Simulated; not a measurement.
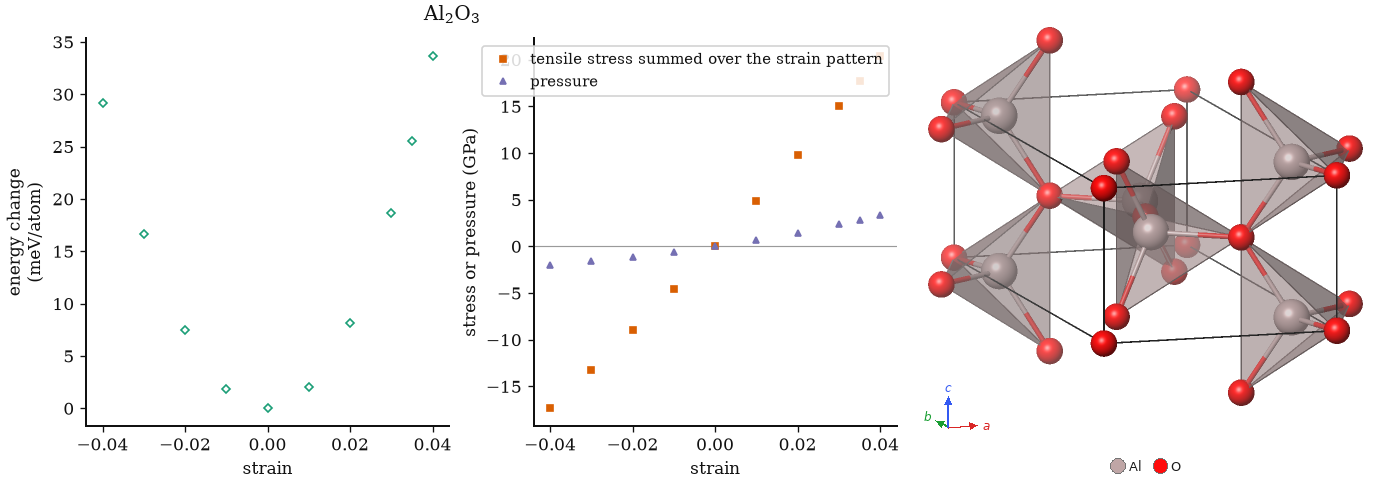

Energy change, tensile stress summed over the strain pattern and pressure against strain for Al₂O₃, space group Pnnm (No. 58). The cell is drawn beside the plot.

The energy rises on both sides of the starting structure, which is therefore the lowest of these points. The energy change is 29.13 meV/atom at strain −0.040 and 33.66 meV/atom at 0.040; the lowest computed point is at strain 0.000 (0.00 meV/atom). The tensile stress summed over the strain pattern rises from −17.3 GPa at strain −0.040 to 20.4 GPa at 0.040, and changes sign near 0.000. The pressure rises from −1.981 GPa at strain −0.040 to 3.327 GPa at 0.040, and changes sign near 0.000. The slope of tensile stress is 470 GPa.

Calculation: homogeneous strain of a crystal along one Voigt pattern with engineering shear, fractional coordinates fixed, by plane-wave density functional theory with PAW datasets, free energies less that of the undisturbed cell, pressure positive in compression; scalar-relativistic. Level: r2SCAN, no spin polarisation.

- wave cutoff: 500 eV
- k mesh: 6×4×8
- occupations: Gaussian
- smearing width: 0.05 eV
- k shift: (0, 0, 0) (mesh steps)
- start: relaxed
- strain pattern: (1, -1, 0, 0, 0, 0) (xx yy zz yz xz xy with engineering shear)

Starting cell:
```
CELL_PARAMETERS angstrom
4.62895 0.00000 0.00000
0.00000 9.60880 0.00000
0.00000 0.00000 2.99543
ATOMIC_POSITIONS crystal
Al 0.41496 0.33080 0.50000
Al 0.58504 0.66920 0.50000
Al 0.91496 0.16920 0.00000
Al 0.08504 0.83080 0.00000
O 0.73265 0.22260 0.50000
O 0.00000 0.00000 0.00000
O 0.76735 0.72260 0.00000
O 0.23265 0.27740 0.00000
O 0.26735 0.77740 0.50000
O 0.50000 0.50000 0.50000
```

Time and hardware: 10 of the runs behind this (r2SCAN single point; inputs of 10 atoms) took 17 to 21 s of wall time each (median 18 s), on 2 threads of Arm Neoverse V2 or Intel Xeon Platinum 8259CL (Skylake/Cascade Lake). Launch command: `dft run input.yaml --threads 2 --pin off --max-ram 5120MiB --backend cpu --events-out ev --progress --plain --runs-dir out`. The hosts were shared, and the program was a development build.
